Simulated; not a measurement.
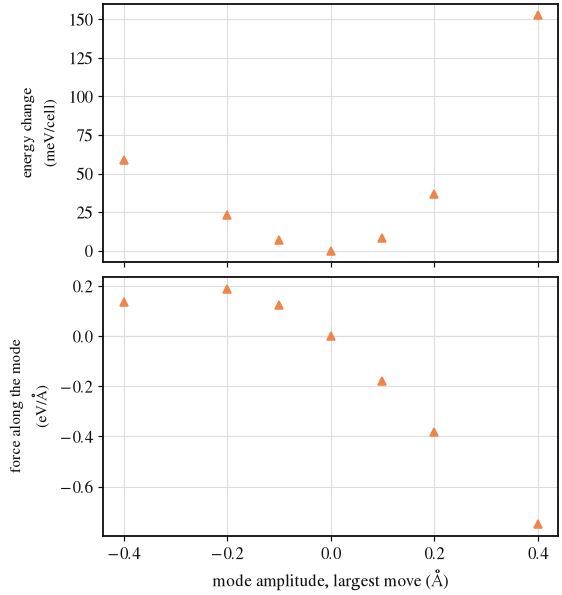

Plotted: energy change and force along the mode against mode amplitude for WS₂, space group P6_3/mmc (No. 194).

Structure:
```yaml
crystal:
  lattice:
    - [3.15421, 0.00000, 0.00000]
    - [-1.57710, 2.73162, 0.00000]
    - [0.00000, 0.00000, 12.13991]
  atoms:
    - { symbol: W, position: [0.33333, 0.66667, 0.25000] }
    - { symbol: W, position: [0.66667, 0.33333, 0.75000] }
    - { symbol: S, position: [0.33333, 0.66667, 0.62029] }
    - { symbol: S, position: [0.66667, 0.33333, 0.12029] }
    - { symbol: S, position: [0.33333, 0.66667, 0.87971] }
    - { symbol: S, position: [0.66667, 0.33333, 0.37971] }
```

Displacement pattern for amplitude 1 (x, y, z for each atom, in the order of the cell):
```csv
atom,x,y,z
W1,0.00,-1.00,0.00
W2,0.00,1.00,0.00
S3,0.00,0.99,0.00
S4,0.00,-0.99,0.00
S5,0.00,0.99,0.00
S6,0.00,-0.99,0.00
```

Method: a normal mode of the cell frozen into a crystal at growing amplitude, by plane-wave density functional theory with PAW datasets, free energies less that of the undisturbed cell; scalar-relativistic. Level: PBE with D3(BJ), no spin polarisation.

| setting | value |
| --- | --- |
| wave cutoff | 420 eV |
| k mesh | 12×12×4 |
| occupations | Gaussian |
| smearing width | 0.05 eV |
| k shift | (0, 0, 0) (mesh steps) |
| start | relaxed |

The points at mode amplitude −0.30 Å, 0.30 Å and 0.35 Å are left out of the plot. What values does the calculation give there?

| mode amplitude, largest move (Å) | energy change (meV/cell) | force along the mode (eV/Å) |
| --- | --- | --- |
| −0.30 | 42.5 | 0.1886 |
| 0.30 | 85.2 | −0.5872 |
| 0.35 | 116.8 | −0.6755 |

Cost: 10 of the runs behind this (PBE+D3(BJ) single point; inputs of 6 atoms) took 9 to 12 s of wall time each (median 9.4 s), on 1 to 2 threads of Arm Neoverse V2 or Intel Xeon Platinum 8259CL (Skylake/Cascade Lake). Launch command of the longest: `dft run input.yaml --threads 2 --pin off --max-ram 5120MiB --backend cpu --events-out ev --progress --plain --runs-dir out`. The hosts were shared, so the times are rough. The program was a development build.
